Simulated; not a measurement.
# ZrO2 (Fm-3m): convergence test of the k-point mesh in Python

How fine a k-point mesh does ZrO2 (Fm-3m) need? The task is a convergence test of the k-point mesh, for ZrO2 (Fm-3m).

The COD entry's cell or inner coordinates are ideal or old and differ from later refinements, so a difference from it is no clean test against experiment.

Program: an electronic-structure code through its Python package. Level of theory: DFT PBE, plane waves, PAW. These are calculated values, not measurements.

## 1. The structure

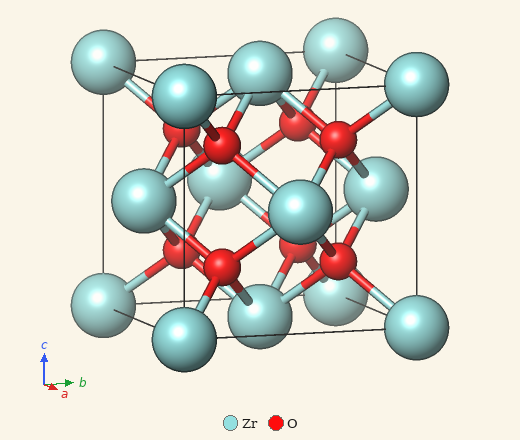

The starting structure, viewed slightly off an axis; zirconium light teal, oxygen red. The cell is the conventional one. Atoms on cell faces are repeated.

zro2.xyz, read by the script:

```xyz
3
Lattice="0.0 2.535 2.535 2.535 0.0 2.535 2.535 2.535 0.0" Properties=species:S:1:pos:R:3 pbc="T T T"
Zr    0.00000000    0.00000000    0.00000000
O     1.26750000    1.26750000    1.26750000
O     3.80250000    3.80250000    3.80250000
```

## 2. The code

Contents of zro2_kconv.py:

```python
"""k-point test for ZrO2."""

import dft as az


def main() -> None:
    cell = az.Crystal.from_extxyz("zro2.xyz")

    calc = cell.calculation()
    calc = calc.functional("pbe").basis(420)
    calc = calc.occupations(az.OccupationsMethod.FIXED)

    rows = []
    for value in [(4, 4, 4), (6, 6, 6), (8, 8, 8), (10, 10, 10)]:
        report = calc.kpoints(mesh=value).run().report
        rows.append((value, report["free_energy_ev"] / len(report["lattice"]["sites"]), report["n_iterations"], report["n_kpoints"]))

    print("        mesh   F/atom (eV)    iterations      k-points")
    for row in rows:
        print(f"{str(row[0]):>12s}  {row[1]:12.5f}  {row[2]:12d}  {row[3]:12d}")

    # differences from the last row
    for row in rows[:-1]:
        shift = 1000 * (row[1] - rows[-1][1])
        print(f"{row[0]}: {shift:+.2f} meV/atom" + ("  (within 2 meV)" if abs(shift) < 2 else ""))


if __name__ == "__main__":
    main()
```

## 3. The run

On the command line:

```sh
$ python zro2_kconv.py
```

The program printed:

```text
        mesh   F/atom (eV)    iterations      k-points
   (4, 4, 4)   -1774.60063             6             8
   (6, 6, 6)   -1774.60066             6            16
   (8, 8, 8)   -1774.60060             6            29
(10, 10, 10)   -1774.60065             6            47
(4, 4, 4): +0.02 meV/atom  (within 2 meV)
(6, 6, 6): -0.01 meV/atom  (within 2 meV)
(8, 8, 8): +0.04 meV/atom  (within 2 meV)
```

Run time: 3 s. Hardware: 1 thread of Arm Neoverse V1, shared host; peak memory 0.34 GiB.

## 4. What each run gave

One row for each of the 4 runs:

| run | k mesh | energy from run 4 (meV/atom) | gap on the mesh (eV) | SCF cycles | CPU time (s) |
| --- | --- | --- | --- | --- | --- |
| 1 | [4, 4, 4] | 0.02 | 3.39 | 6 | 0.39 |
| 2 | [6, 6, 6] | -0.01 | 3.39 | 6 | 0.4 |
| 3 | [8, 8, 8] | 0.04 | 3.39 | 6 | 0.63 |
| 4 | [10, 10, 10] | 0.00 | 3.39 | 6 | 0.93 |

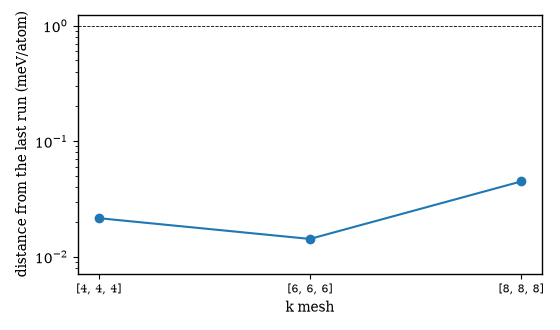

How far each run lies from the last one; the dashed line marks 1 meV/atom.

## 5. Summary of results

```
                              quantity           value
                         runs compared               4
       last run but one, from the last  +0.04 meV/atom
within 5 meV/atom of the last run from       [4, 4, 4]
```

In words: From 4×4×4 on it stays within 2 meV an atom of the value at 10×10×10; the first row (4×4×4) is off by 0.0 meV and the last but one by 0.04 meV. Caveats:
- No spin polarisation was allowed.
- Of the deposited cell: the entry's cell lengths or inner coordinates differ somewhat from later room-temperature determinations.
- Shifts are counted from the finest mesh, which is itself no proven limit.
